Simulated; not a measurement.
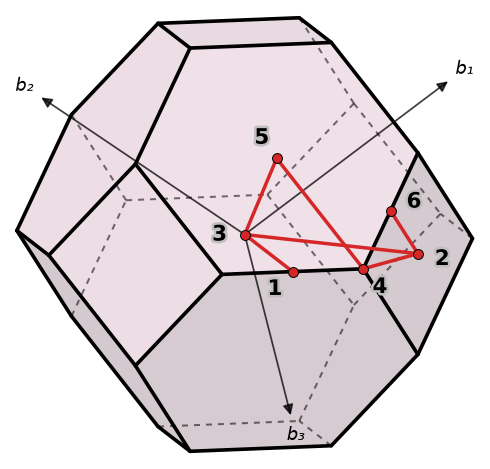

For HoMn₂, the input geometry of an electronic-structure calculation (not necessarily at equilibrium): the first Brillouin zone of a face-centred cubic lattice (cF; extended symbol cF2) is drawn with its special points numbered. Geometry calculated from the standardised cell; symmetry tolerance 0.002 Å.

a = 7.592 Å, b = 7.592 Å, c = 7.592 Å, α = 90.00°, β = 90.00°, γ = 90.00°.

Labels and path follow the convention of Hinuma et al. (2017), as computed by seekpath; the arrows show the directions of the reciprocal primitive vectors b₁, b₂, b₃, in which coordinates are given.

Which special point is each number?

Answer.
```json
{"no.": "1", "label": "K", "coordinates": "(3/8, 3/8, 3/4)"}
{"no.": "2", "label": "X", "coordinates": "(1/2, 0, 1/2)"}
{"no.": "3", "label": "Γ", "coordinates": "(0, 0, 0)"}
{"no.": "4", "label": "W", "coordinates": "(1/2, 1/4, 3/4)"}
{"no.": "5", "label": "L", "coordinates": "(1/2, 1/2, 1/2)"}
{"no.": "6", "label": "U", "coordinates": "(5/8, 1/4, 5/8)"}
```

The run behind this (6 atoms in its input) needed 2 min of wall time on 2 threads of Arm Neoverse V1, with a peak memory of 0.84 GiB. The host was shared, so the time is rough. The program was a development build.
